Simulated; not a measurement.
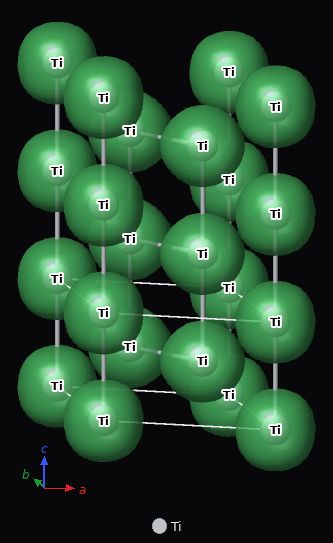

Ti. Isosurface of the valence pseudo-density at 0.3 e/Å³ (green), seen slightly off an axis. Sticks mark near contacts.

Space group P6/mmm; a cell that goes back to a database of computed crystals (as listed there, or changed since), not necessarily the ambient phase; computed without spin polarisation.

Computed with DFT r2SCAN, scalar-relativistic, plane waves, PAW.

In a PAW calculation such maps are meaningful between the atoms, not at the nuclei.

**Which contacts does the surface bridge?**

At this value the density breaks into separate islands; it holds about 80 % of the electrons treated as valence (semicore included). It bridges none of the near contacts. It is pinched off along the sampled Ti–Ti (2.64 Å) and Ti–Ti (2.82 Å) contacts. On the grid the lowest density along these lines, outside the cores, is 0.2 e/Å³ (Ti–Ti, 2.64 Å) and 0.19 e/Å³ (Ti–Ti, 2.82 Å).

**Does the calculation give a band gap?**

It is metallic or semimetallic at this level of theory: no gap opens.

Timing: a run of the r2SCAN cell relaxation behind this (3 atoms in its input) needed 38 s on one thread of Intel Xeon 6975P-C (Granite Rapids), with a peak memory of 0.68 GiB. The host was shared, and the program was a development build.
